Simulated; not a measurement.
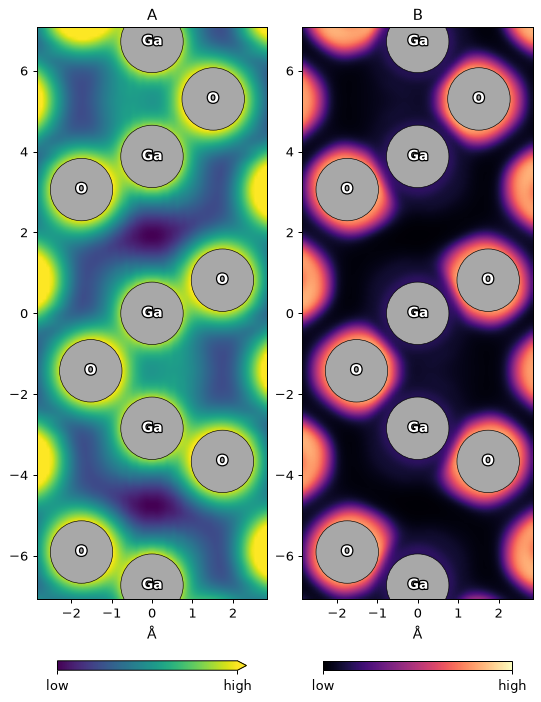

Ga₂O₃: 2 fields on the (010) plane of the conventional cell, with unlabelled colour scales. Grey discs cover the atomic cores.

Space group R-3c; a cell that goes back to a database of computed crystals (as listed there, or changed since), not necessarily the ambient phase.

These are results of DFT HSE06, scalar-relativistic, plane waves, PAW, not measurements.

Q: Match the panels to the quantities (electron localisation function and valence pseudo-density).

A: Panel A: valence pseudo-density. Panel B: electron localisation function. From the grid: Ga–O (1.93 Å): ρ is about 0.69 e/Å³ halfway; the ELF peaks at about 0.85 in the valence shell of O, 0.6 Å from its nucleus, and is about 0.35 at the midpoint. Ga–O (2.08 Å): ρ at the midpoint is about 0.49 e/Å³; the ELF peaks at about 0.85 in the valence shell of O, 0.6 Å from its nucleus, and is about 0.25 at the midpoint (no shared electron pair shows on this line).

Run time: the HSE06 single point behind this (10 atoms in its input) needed 2.4 min of wall time on 4 threads of Arm Neoverse V2, with a peak memory of 1 GiB. The host was shared with other jobs. The program was a development build.
